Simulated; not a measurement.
```cif
data_structure
_symmetry_space_group_name_H-M 'P 1'
_symmetry_Int_Tables_number 1
_cell_length_a 2.8179
_cell_length_b 8.0352
_cell_length_c 3.1653
_cell_angle_alpha 90.000
_cell_angle_beta 90.870
_cell_angle_gamma 90.000
_cell_volume 71.66
loop_
_atom_site_label
_atom_site_type_symbol
_atom_site_fract_x
_atom_site_fract_y
_atom_site_fract_z
_atom_site_occupancy
Ga1 Ga 0.00000 0.86487 0.75000 1
Ga2 Ga 0.50000 0.36487 0.75000 1
Ga3 Ga 0.00000 0.13513 0.25000 1
Ga4 Ga 0.50000 0.63513 0.25000 1
```

Space group C2/c.

The calculation used Kohn-Sham DFT of a periodic cell, PBEsol, built-in PAW.

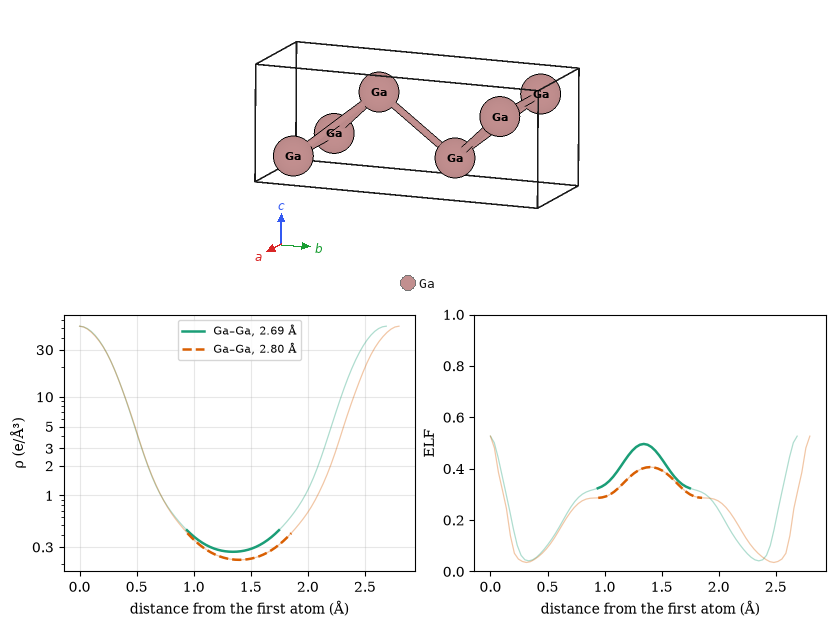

Ga. Valence charge density (pseudo) and ELF along straight lines between neighbouring atoms. Thin, pale parts lie inside the atomic spheres. The structure is drawn too.

The density is the valence pseudo-density of a PAW calculation; it isn't the true density close to the nuclei.

### Compare the contacts.

Ga–Ga (2.69 Å): ρ at the midpoint is about 0.27 e/Å³; the ELF is about 0.50 at the midpoint.
Ga–Ga (2.80 Å): ρ at the midpoint is about 0.22 e/Å³; the ELF is about 0.40 at the midpoint.

Timing: the PBEsol cell relaxation behind this (2 atoms in its input) took 39 s of wall time on 2 threads of Arm Neoverse V2, with a peak memory of 0.42 GiB. The command was `dft run input.yaml --threads 2 --pin off --max-ram 5632MiB --backend cpu --events-out ev --progress --plain --runs-dir out`. The host was shared with other jobs. The program was a development build.
